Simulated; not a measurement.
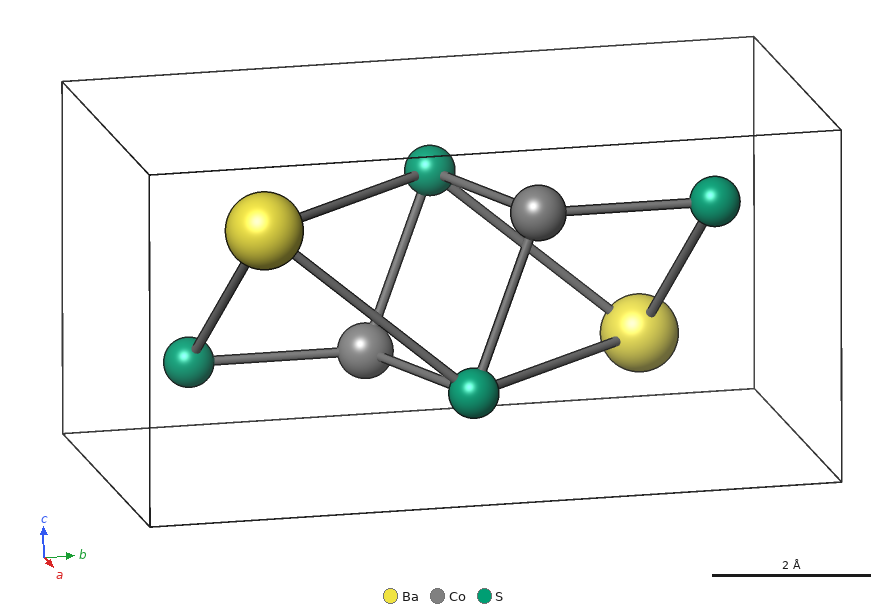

Ball-and-stick drawing of the structure, looking slightly off an axis. The wireframe shows the simulation cell.

```
CELL_PARAMETERS angstrom
4.62865 0.00000 0.00000
0.00000 9.04575 0.00000
-0.03472 0.00000 4.62548
ATOMIC_POSITIONS crystal
Ba 0.75000 0.19760 0.75000
Ba 0.25000 0.80240 0.25000
Co 0.75000 0.59380 0.75000
Co 0.25000 0.40620 0.25000
S 0.75000 0.84900 0.75000
S 0.25000 0.15100 0.25000
S 0.75000 0.50000 0.25000
S 0.25000 0.50000 0.75000
```

Computed with an electronic-structure code, DFT, PAW plane waves, r2SCAN+U. Settings: 500 eV cutoff, Brillouin-zone sampling on a 4×2×4 mesh, Fermi-Dirac smearing of 0.1 eV, U_eff = 1.36 eV on Co d, collinear spins.

Question: Which sites are magnetic, and in what arrangement?

Answer: In the lowest state found: antiferromagnetic (within this cell). Site moments: 1 Co +2.4 μB and 1 Co −2.4 μB. The net spin moment of the whole cell is 0.0 μB.

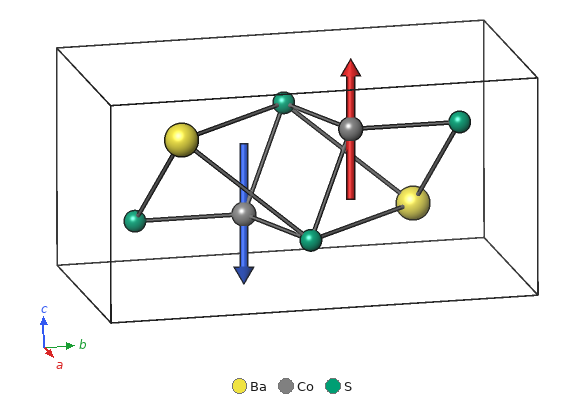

Arrows are the site magnetic moments above 0.25 μB (those induced on non-metal atoms are left out); longer means larger, and red and blue are up and down (without spin-orbit coupling the axis itself is arbitrary).

This is a measured structure from the Crystallography Open Database, scaled to 103.7 % of the listed volume, not relaxed. A calculation with the program used it as input.

The run behind this (8 atoms in its input) took 5.3 min on one thread (processor not recorded). The program was a development build.
